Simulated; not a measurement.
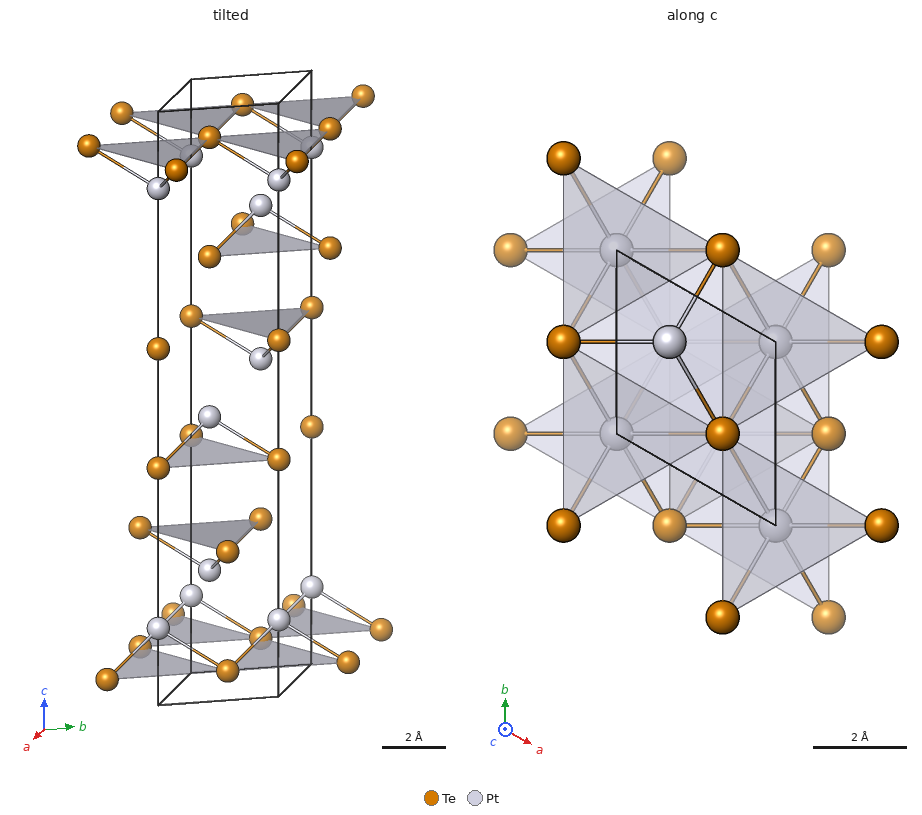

The crystal in a polyhedral representation, seen slightly off an axis and along the c axis. One conventional unit cell is framed, with atoms on its boundary repeated. A few atoms beyond the faces are included. Cell: a = 3.97 Å, b = 3.97 Å, c = 19.64 Å, α = 90.00°, β = 90.00°, γ = 120.00°.

Starting structure: a structure as deposited in the Crystallography Open Database. Earlier steps of the study may have refined or changed the cell and positions. It was run through an electronic-structure code as a DFT input.

### In words:

Chemical formula TePt. It is rhombohedral (trigonal R), space group R-3m (No. 166). The cell has 12 atoms, namely 6 Te, 6 Pt. About every Te there are three Pt in a trigonal pyramidal arrangement at about 2.6 Å. The Pt atoms are each bonded to three Te in a trigonal pyramidal arrangement at about 2.6 Å. Not all metal-metal contacts are counted. The bonds build TePt layers parallel to (001).

The calculation used DFT r2SCAN, scalar-relativistic, plane waves, PAW, with a basis cut at 500 eV, k-points about 0.15 Å⁻¹ apart, Gaussian smearing of 0.1 eV, no spin polarisation.

### How large a gap does the method give, if there is one?

A metal: bands cross the Fermi level.

### What are the atomic charges by Bader's partition?

Te +0.38 e; Pt -0.38 e.

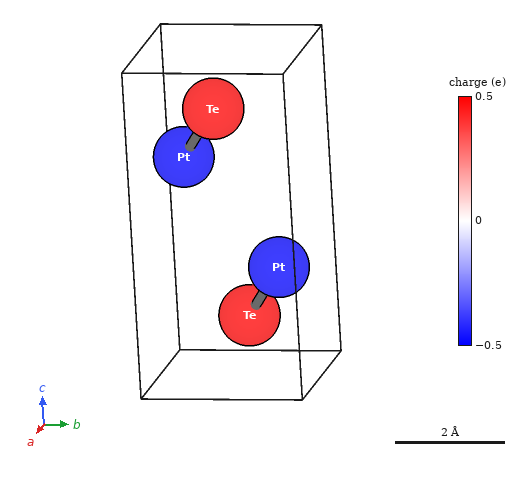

The atoms coloured by those charges. The run's cell of 4 atoms is drawn in a reduced setting, so axes and origin can differ from the first picture.

### Does this geometry sit at a stationary point of the energy?

No. The largest force is 0.27 eV/Å, on Te. The pressure is 1.9 GPa, so the cell would expand.

Time and hardware: the r2SCAN single point behind this (4 atoms in its input) needed 5.1 min of wall time on one thread (processor not recorded). The command was `dft run input.yaml --threads 1 --pin off --max-ram 2560MiB --backend cpu --events-out ev --progress --plain --runs-dir out`. The program was a development build.
